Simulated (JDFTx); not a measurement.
## Geometry relaxation, with input and output: ZnSiP2 (part 2 of 2)

ZnSiP2 (I-42d, 8 atoms in the cell); Kohn-Sham DFT of a periodic cell, PBEsol, PseudoDojo-SR-PBEsol-0.4.1-standard, no spin polarisation (JDFTx 1.7.0 (patched build)); cutoff 1142.88 eV, 3×3×3 k-mesh, fermi-dirac of 0.05 eV. The structure derives from a Materials Project entry.

Geometry of the input (Å; fractional positions):
```
-2.6867  2.6867  5.2300
2.6867  -2.6867  5.2300
2.6867  2.6867  -5.2300
Zn 0.7500  0.2500  0.5000
Zn 0.0000  0.0000  0.0000
P  0.1423  0.6250  0.0173
P  0.6077  0.1250  0.9827
P  0.8750  0.8577  0.4827
P  0.3750  0.3923  0.5173
Si 0.2500  0.7500  0.5000
Si 0.5000  0.5000  0.0000
```

What the program printed, continued:
```
# Ionic positions in lattice coordinates:
ion Zn   0.750000000000000   0.250000000000000   0.500000000000000 1
ion Zn  -0.000000000000000   0.000000000000000  -0.000000000000000 1
ion P   0.140169626916988   0.625000000000000   0.015169626916988 1
ion P   0.609830373083012   0.125000000000000   0.984830373083012 1
ion P   0.875000000000000   0.859830373083012   0.484830373083012 1
ion P   0.375000000000000   0.390169626916988   0.515169626916988 1
ion Si   0.250000000000000   0.750000000000000   0.500000000000000 1
ion Si   0.500000000000000   0.500000000000000  -0.000000000000000 1

# Forces in Cartesian coordinates:
force Zn   0.000000000000000   0.000000000000000   0.000000000000000 1
force Zn   0.000000000000000   0.000000000000000   0.000000000000000 1
force P   0.000000000000000  -0.000574777578870   0.000000000000000 1
force P   0.000000000000000   0.000574777578870  -0.000000000000000 1
force P   0.000574777578870  -0.000000000000000   0.000000000000000 1
force P  -0.000574777578870  -0.000000000000000  -0.000000000000000 1
force Si  -0.000000000000000  -0.000000000000000  -0.000000000000000 1
force Si  -0.000000000000000  -0.000000000000000  -0.000000000000000 1

# Energy components:
   Eewald =     -204.9086749318503564
       EH =      210.4026564787236850
     Eloc =     -510.9568946672883385
      Enl =      -90.4054179474485693
      Exc =      -55.7858481207891117
 Exc_core =        6.6233165507199949
       KE =      197.5805845320700769
-------------------------------------
     Etot =     -447.4502781058625374
       TS =        0.0000000384869672
-------------------------------------
        F =     -447.4502781443495110

LatticeMinimize: Iter:   2  F: -447.450278144349511  |grad|_K:  1.689e-03  alpha:  1.000e+00  linmin: -1.951e-01

#--- Lowdin population analysis ---
# oxidation-state Zn +1.245 +1.245
# oxidation-state P -0.637 -0.637 -0.637 -0.637
# oxidation-state Si +0.414 +0.414

-------- Electronic minimization -----------
Will mix electronic density at each iteration.
	FillingsUpdate:  mu: +0.304296476  nElectrons: 68.000000
	FillingsUpdate:  mu: +0.305212744  nElectrons: 68.000000
SCF: Cycle:  0   F: -447.450289484313544   dF: -1.097e-05   |Residual|: 1.215e-03   |deigs|: 3.996e-06
	FillingsUpdate:  mu: +0.305210071  nElectrons: 68.000000
SCF: Cycle:  1   F: -447.450291605265818   dF: -2.121e-06   |Residual|: 4.607e-04   |deigs|: 2.557e-04
	FillingsUpdate:  mu: +0.305211470  nElectrons: 68.000000
SCF: Cycle:  2   F: -447.450292014850731   dF: -4.096e-07   |Residual|: 2.405e-04   |deigs|: 1.379e-04
	FillingsUpdate:  mu: +0.305212149  nElectrons: 68.000000
SCF: Cycle:  3   F: -447.450292066436646   dF: -5.159e-08   |Residual|: 8.311e-05   |deigs|: 5.391e-05
	FillingsUpdate:  mu: +0.305212516  nElectrons: 68.000000
SCF: Cycle:  4   F: -447.450292080378063   dF: -1.394e-08   |Residual|: 5.082e-05   |deigs|: 6.387e-06
	FillingsUpdate:  mu: +0.305211793  nElectrons: 68.000000
SCF: Cycle:  5   F: -447.450292084888247   dF: -4.510e-09   |Residual|: 4.086e-05   |deigs|: 1.906e-05
	FillingsUpdate:  mu: +0.305211610  nElectrons: 68.000000
SCF: Cycle:  6   F: -447.450292087196999   dF: -2.309e-09   |Residual|: 1.609e-05   |deigs|: 6.613e-06
	FillingsUpdate:  mu: +0.305211740  nElectrons: 68.000000
SCF: Cycle:  7   F: -447.450292087967114   dF: -7.701e-10   |Residual|: 6.159e-06   |deigs|: 4.331e-06
	FillingsUpdate:  mu: +0.305211724  nElectrons: 68.000000
SCF: Cycle:  8   F: -447.450292088249057   dF: -2.819e-10   |Residual|: 3.566e-06   |deigs|: 1.979e-06
SCF: Converged (|Delta E|<1.000000e-09 for 2 iters).

Setting wave functions to eigenvectors of Hamiltonian
# Lattice vectors:
R =
[     -5.06175      5.06175      5.06175  ]
[      5.06175     -5.06175      5.06175  ]
[      9.84939      9.84939     -9.84939  ]
unit cell volume = 1009.42

# Strain tensor in Cartesian coordinates:
[  -0.00302898            0            0  ]
[            0  -0.00302898            0  ]
[            0            0   -0.0034332  ]

# Stress tensor in Cartesian coordinates [Eh/a0^3]:
[  1.36229e-06            0            0  ]
[            0  1.36229e-06            0  ]
[            0            0  1.50089e-06  ]

# Ionic positions in lattice coordinates:
ion Zn   0.750000000000000   0.250000000000000   0.500000000000000 1
ion Zn  -0.000000000000000   0.000000000000000  -0.000000000000000 1
ion P   0.139809341242257   0.625000000000000   0.014809341242257 1
ion P   0.610190658757743   0.125000000000000   0.985190658757743 1
ion P   0.875000000000000   0.860190658757743   0.485190658757743 1
ion P   0.375000000000000   0.389809341242257   0.514809341242257 1
ion Si   0.250000000000000   0.750000000000000   0.500000000000000 1
ion Si   0.500000000000000   0.500000000000000  -0.000000000000000 1

# Forces in Cartesian coordinates:
force Zn  -0.000000000000000  -0.000000000000000   0.000000000000000 1
force Zn   0.000000000000000  -0.000000000000000  -0.000000000000000 1
force P   0.000000000000000  -0.000180841229484   0.000000000000000 1
force P  -0.000000000000000   0.000180841229483  -0.000000000000000 1
force P   0.000180841229483  -0.000000000000001   0.000000000000000 1
force P  -0.000180841229483  -0.000000000000000  -0.000000000000000 1
force Si  -0.000000000000000  -0.000000000000000  -0.000000000000000 1
force Si  -0.000000000000000  -0.000000000000000  -0.000000000000000 1

# Energy components:
   Eewald =     -204.9950302928266694
       EH =      210.3646116170021969
     Eloc =     -510.8371161061305088
      Enl =      -90.4015931474697396
      Exc =      -55.7894382529055122
 Exc_core =        6.6233165559595184
       KE =      197.5849575796847830
-------------------------------------
     Etot =     -447.4502920466859450
       TS =        0.0000000415630856
-------------------------------------
        F =     -447.4502920882490571

LatticeMinimize: Iter:   3  F: -447.450292088249057  |grad|_K:  4.368e-04  alpha:  1.000e+00  linmin: -2.938e-01

#--- Lowdin population analysis ---
# oxidation-state Zn +1.246 +1.246
# oxidation-state P -0.638 -0.638 -0.638 -0.638
# oxidation-state Si +0.413 +0.413

-------- Electronic minimization -----------
Will mix electronic density at each iteration.
	FillingsUpdate:  mu: +0.305211724  nElectrons: 68.000000
	FillingsUpdate:  mu: +0.305350955  nElectrons: 68.000000
SCF: Cycle:  0   F: -447.450292791601271   dF: -6.624e-07   |Residual|: 2.424e-04   |deigs|: 1.924e-06
	FillingsUpdate:  mu: +0.305350954  nElectrons: 68.000000
SCF: Cycle:  1   F: -447.450292885397744   dF: -9.380e-08   |Residual|: 1.038e-04   |deigs|: 3.878e-05
	FillingsUpdate:  mu: +0.305351461  nElectrons: 68.000000
SCF: Cycle:  2   F: -447.450292903801085   dF: -1.840e-08   |Residual|: 4.288e-05   |deigs|: 2.617e-05
	FillingsUpdate:  mu: +0.305351454  nElectrons: 68.000000
SCF: Cycle:  3   F: -447.450292906554637   dF: -2.754e-09   |Residual|: 2.887e-05   |deigs|: 4.585e-06
	FillingsUpdate:  mu: +0.305351530  nElectrons: 68.000000
SCF: Cycle:  4   F: -447.450292906798836   dF: -2.442e-10   |Residual|: 3.305e-05   |deigs|: 8.675e-06
	FillingsUpdate:  mu: +0.305351451  nElectrons: 68.000000
SCF: Cycle:  5   F: -447.450292907628807   dF: -8.300e-10   |Residual|: 1.105e-05   |deigs|: 5.300e-06
SCF: Converged (|Delta E|<1.000000e-09 for 2 iters).

Setting wave functions to eigenvectors of Hamiltonian
# Lattice vectors:
R =
[     -5.06129      5.06129      5.06129  ]
[      5.06129     -5.06129      5.06129  ]
[      9.84852      9.84852     -9.84852  ]
unit cell volume = 1009.14

# Strain tensor in Cartesian coordinates:
[   -0.0031204            0            0  ]
[            0   -0.0031204            0  ]
[            0            0  -0.00352201  ]

# Stress tensor in Cartesian coordinates [Eh/a0^3]:
[  6.41394e-07            0            0  ]
[            0  6.41394e-07            0  ]
[            0            0  6.08105e-07  ]

# Ionic positions in lattice coordinates:
ion Zn   0.750000000000000   0.250000000000000   0.500000000000000 1
ion Zn  -0.000000000000000   0.000000000000000  -0.000000000000000 1
ion P   0.139703367578213   0.625000000000000   0.014703367578213 1
ion P   0.610296632421787   0.125000000000000   0.985296632421787 1
ion P   0.875000000000000   0.860296632421787   0.485296632421787 1
ion P   0.375000000000000   0.389703367578213   0.514703367578213 1
ion Si   0.250000000000000   0.750000000000000   0.500000000000000 1
ion Si   0.500000000000000   0.500000000000000  -0.000000000000000 1

# Forces in Cartesian coordinates:
force Zn  -0.000000000000000  -0.000000000000000  -0.000000000000000 1
force Zn  -0.000000000000000  -0.000000000000000  -0.000000000000000 1
force P   0.000000000000001  -0.000054203361000   0.000000000000000 1
force P  -0.000000000000000   0.000054203361000  -0.000000000000000 1
force P   0.000054203361000  -0.000000000000000   0.000000000000000 1
force P  -0.000054203361001  -0.000000000000000  -0.000000000000000 1
force Si  -0.000000000000000  -0.000000000000000  -0.000000000000000 1
force Si  -0.000000000000000  -0.000000000000000  -0.000000000000000 1

# Energy components:
   Eewald =     -205.0000501511912319
       EH =      210.3660776591932802
     Eloc =     -510.8338775130729346
      Enl =      -90.4008487342806433
      Exc =      -55.7898370149656344
 Exc_core =        6.6233165549720612
       KE =      197.5849263339567869
-------------------------------------
     Etot =     -447.4502928653884055
       TS =        0.0000000422404031
-------------------------------------
        F =     -447.4502929076288069

LatticeMinimize: Iter:   4  F: -447.450292907628807  |grad|_K:  1.541e-04  alpha:  1.000e+00  linmin: -1.704e-01

#--- Lowdin population analysis ---
# oxidation-state Zn +1.246 +1.246
# oxidation-state P -0.638 -0.638 -0.638 -0.638
# oxidation-state Si +0.413 +0.413

-------- Electronic minimization -----------
Will mix electronic density at each iteration.
	FillingsUpdate:  mu: +0.305351451  nElectrons: 68.000000
	FillingsUpdate:  mu: +0.305431031  nElectrons: 68.000000
SCF: Cycle:  0   F: -447.450293030062369   dF: -9.787e-08   |Residual|: 9.631e-05   |deigs|: 9.455e-07
	FillingsUpdate:  mu: +0.305431006  nElectrons: 68.000000
SCF: Cycle:  1   F: -447.450293045327328   dF: -1.526e-08   |Residual|: 4.170e-05   |deigs|: 1.847e-05
	FillingsUpdate:  mu: +0.305431239  nElectrons: 68.000000
SCF: Cycle:  2   F: -447.450293048677736   dF: -3.350e-09   |Residual|: 2.089e-05   |deigs|: 1.261e-05
	FillingsUpdate:  mu: +0.305431241  nElectrons: 68.000000
SCF: Cycle:  3   F: -447.450293049206209   dF: -5.285e-10   |Residual|: 1.194e-05   |deigs|: 3.056e-06
	FillingsUpdate:  mu: +0.305431285  nElectrons: 68.000000
SCF: Cycle:  4   F: -447.450293049224342   dF: -1.813e-11   |Residual|: 1.489e-05   |deigs|: 3.525e-06
SCF: Converged (|Delta E|<1.000000e-09 for 2 iters).

Setting wave functions to eigenvectors of Hamiltonian
# Lattice vectors:
R =
[     -5.06099      5.06099      5.06099  ]
[      5.06099     -5.06099      5.06099  ]
[      9.84803      9.84803     -9.84803  ]
unit cell volume = 1008.98

# Strain tensor in Cartesian coordinates:
[  -0.00317893            0            0  ]
[            0  -0.00317893            0  ]
[            0            0  -0.00357094  ]

# Stress tensor in Cartesian coordinates [Eh/a0^3]:
[  4.98384e-08            0            0  ]
[            0  4.98384e-08            0  ]
[            0            0 -1.21215e-08  ]

# Ionic positions in lattice coordinates:
ion Zn   0.750000000000000   0.250000000000000   0.500000000000000 1
ion Zn  -0.000000000000000   0.000000000000000  -0.000000000000000 1
ion P   0.139668208904916   0.625000000000000   0.014668208904916 1
ion P   0.610331791095084   0.125000000000000   0.985331791095084 1
ion P   0.875000000000000   0.860331791095084   0.485331791095084 1
ion P   0.375000000000000   0.389668208904916   0.514668208904916 1
ion Si   0.250000000000000   0.750000000000000   0.500000000000000 1
ion Si   0.500000000000000   0.500000000000000  -0.000000000000000 1

# Forces in Cartesian coordinates:
force Zn   0.000000000000000   0.000000000000000   0.000000000000000 1
force Zn   0.000000000000000   0.000000000000000   0.000000000000000 1
force P  -0.000000000000000  -0.000014260286295   0.000000000000000 1
force P   0.000000000000001   0.000014260286295   0.000000000000000 1
force P   0.000014260286295   0.000000000000000   0.000000000000000 1
force P  -0.000014260286296   0.000000000000000  -0.000000000000000 1
force Si  -0.000000000000000  -0.000000000000000  -0.000000000000000 1
force Si  -0.000000000000000  -0.000000000000000  -0.000000000000000 1

# Energy components:
   Eewald =     -205.0069584885754921
       EH =      210.3632839473754359
     Eloc =     -510.8245531114823166
      Enl =      -90.4005075611852362
      Exc =      -55.7901379928166250
 Exc_core =        6.6233165557783540
       KE =      197.5852636441859147
-------------------------------------
     Etot =     -447.4502930067199031
       TS =        0.0000000425044474
-------------------------------------
        F =     -447.4502930492243422

LatticeMinimize: Iter:   5  F: -447.450293049224342  |grad|_K:  2.941e-05  alpha:  1.000e+00  linmin: -4.594e-01
LatticeMinimize: Converged (|Delta F|<1.000000e-06 for 2 iters).

#--- Lowdin population analysis ---
# oxidation-state Zn +1.246 +1.246
# oxidation-state P -0.638 -0.638 -0.638 -0.638
# oxidation-state Si +0.413 +0.413

Dumping 'run.eigStats' ...
	eMin: -4.321886 at state 0 ( [ +0.000000 +0.000000 +0.000000 ] spin 0 )
	HOMO: +0.284450 at state 0 ( [ +0.000000 +0.000000 +0.000000 ] spin 0 )
	mu  : +0.305431
	LUMO: +0.326201 at state 0 ( [ +0.000000 +0.000000 +0.000000 ] spin 0 )
	eMax: +0.497328 at state 2 ( [ +0.000000 +0.333333 +0.000000 ] spin 0 )
	HOMO-LUMO gap: +0.041751
	Optical gap  : +0.041751 at state 0 ( [ +0.000000 +0.000000 +0.000000 ] spin 0 )
Done!
```

Trajectory as extended XYZ (Å, eV, eV/Å), 6 frames, from step=0 to step=5:
```
8
Lattice="-2.6867 2.6867 5.2300 2.6867 -2.6867 5.2300 2.6867 2.6867 -5.2300" Properties=species:S:1:pos:R:3:forces:R:3 step=0 energy=-12175.73451
Zn    0.0000    2.6867    2.6150    0.0000   0.0000   0.0000
Zn    0.0000    0.0000    0.0000    0.0000   0.0000   0.0000
P     1.3434   -1.2504    3.9225    0.0000  -0.1550   0.0000
P     1.3434    3.9371   -1.3075    0.0000   0.1550   0.0000
P     1.2504    1.3434    6.5375    0.1550   0.0000   0.0000
P     1.4363    1.3434    1.3075   -0.1550   0.0000   0.0000
Si    2.6867    0.0000    2.6150    0.0000   0.0000   0.0000
Si    0.0000    0.0000    5.2300    0.0000   0.0000   0.0000
8
Lattice="-2.6860 2.6860 5.2284 2.6860 -2.6860 5.2284 2.6860 2.6860 -5.2284" Properties=species:S:1:pos:R:3:forces:R:3 step=1 energy=-12175.73603
Zn    0.0000    2.6860    2.6142    0.0000   0.0000   0.0000
Zn    0.0000    0.0000    0.0000    0.0000   0.0000   0.0000
P     1.3430   -1.2517    3.9213    0.0000  -0.1373   0.0000
P     1.3430    3.9377   -1.3071    0.0000   0.1373   0.0000
P     1.2517    1.3430    6.5355    0.1373   0.0000   0.0000
P     1.4344    1.3430    1.3071   -0.1373   0.0000   0.0000
Si    2.6860    0.0000    2.6142    0.0000   0.0000   0.0000
Si    0.0000    0.0000    5.2284    0.0000   0.0000   0.0000
8
Lattice="-2.6803 2.6803 5.2156 2.6803 -2.6803 5.2156 2.6803 2.6803 -5.2156" Properties=species:S:1:pos:R:3:forces:R:3 step=2 energy=-12175.74234
Zn    0.0000    2.6803    2.6078    0.0000   0.0000   0.0000
Zn    0.0000    0.0000    0.0000    0.0000   0.0000   0.0000
P     1.3401   -1.2588    3.9117    0.0000  -0.0296   0.0000
P     1.3401    3.9391   -1.3039    0.0000   0.0296   0.0000
P     1.2588    1.3401    6.5195    0.0296   0.0000   0.0000
P     1.4215    1.3401    1.3039   -0.0296   0.0000   0.0000
Si    2.6803    0.0000    2.6078    0.0000   0.0000   0.0000
Si    0.0000    0.0000    5.2156    0.0000   0.0000   0.0000
8
Lattice="-2.6786 2.6786 5.2121 2.6786 -2.6786 5.2121 2.6786 2.6786 -5.2121" Properties=species:S:1:pos:R:3:forces:R:3 step=3 energy=-12175.74272
Zn    0.0000    2.6786    2.6060    0.0000   0.0000   0.0000
Zn    0.0000    0.0000    0.0000    0.0000   0.0000   0.0000
P     1.3393   -1.2599    3.9091    0.0000  -0.0093   0.0000
P     1.3393    3.9385   -1.3030    0.0000   0.0093   0.0000
P     1.2599    1.3393    6.5151    0.0093   0.0000   0.0000
P     1.4186    1.3393    1.3030   -0.0093   0.0000   0.0000
Si    2.6786    0.0000    2.6060    0.0000   0.0000   0.0000
Si    0.0000    0.0000    5.2121    0.0000   0.0000   0.0000
8
Lattice="-2.6783 2.6783 5.2116 2.6783 -2.6783 5.2116 2.6783 2.6783 -5.2116" Properties=species:S:1:pos:R:3:forces:R:3 step=4 energy=-12175.74275
Zn    0.0000    2.6783    2.6058    0.0000   0.0000   0.0000
Zn    0.0000    0.0000    0.0000    0.0000   0.0000   0.0000
P     1.3392   -1.2604    3.9087    0.0000  -0.0028   0.0000
P     1.3392    3.9387   -1.3029    0.0000   0.0028   0.0000
P     1.2604    1.3392    6.5145    0.0028   0.0000   0.0000
P     1.4179    1.3392    1.3029   -0.0028   0.0000   0.0000
Si    2.6783    0.0000    2.6058    0.0000   0.0000   0.0000
Si    0.0000    0.0000    5.2116    0.0000   0.0000   0.0000
8
Lattice="-2.6782 2.6782 5.2114 2.6782 -2.6782 5.2114 2.6782 2.6782 -5.2114" Properties=species:S:1:pos:R:3:forces:R:3 step=5 energy=-12175.74275
Zn    0.0000    2.6782    2.6057    0.0000   0.0000   0.0000
Zn    0.0000    0.0000    0.0000    0.0000   0.0000   0.0000
P     1.3391   -1.2605    3.9085    0.0000  -0.0007   0.0000
P     1.3391    3.9387   -1.3028    0.0000   0.0007   0.0000
P     1.2605    1.3391    6.5142    0.0007   0.0000   0.0000
P     1.4176    1.3391    1.3028   -0.0007   0.0000   0.0000
Si    2.6782    0.0000    2.6057    0.0000   0.0000   0.0000
Si    0.0000    0.0000    5.2114    0.0000   0.0000   0.0000
```

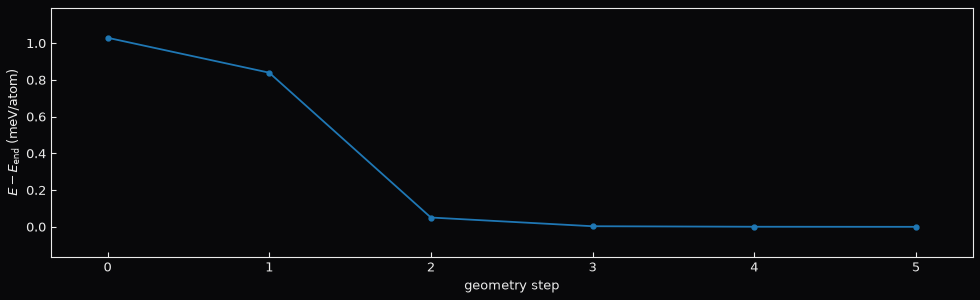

**Figure 1.** Progress of the relaxation, step by step (steps are counted from 0). The largest moves relative to the cell, 0.014 Å, are those of P3, P4, P5 and P6. Si and Zn stay in place. Cell: a = b 5.373 → 5.356 Å (−0.3 %), c 10.460 → 10.423 Å (−0.4 %). Volume −1.0 %. Among the contacts that change: Zn1–P3 2.362 → 2.345 Å. The space group stays I-42d (No. 122). After 5 geometry steps the energy has fallen by 1.0 meV per atom. Largest force component: 0.16 eV/Å at the start, 0.00073 eV/Å at the end. (Atoms are counted from 1 in the order of the input.)

Summary:

```csv
quantity,value
outcome,converged
space group (tolerance 0.01 Å),I-42d (122)
electrons treated,68
free energy,−12175.7428 eV
gap on the k-point mesh,1.14 eV
pressure,0.00 GPa
final volume,149.51 Å³
largest force (length of the vector) at the end,0.001 eV/Å
final cell,"a = 6.442 Å, b = 6.442 Å, c = 6.442 Å, α = 130.87°, β = 130.87°, γ = 72.02°"
hardware,"2 threads of Intel Xeon (Granite Rapids), 32 GiB of memory available, shared host"
wall time,4.1 min (CPU time 7.5 min)
peak memory,0.51 GiB
```

Notes:

Points of doubt noted for this run: coarse mesh.
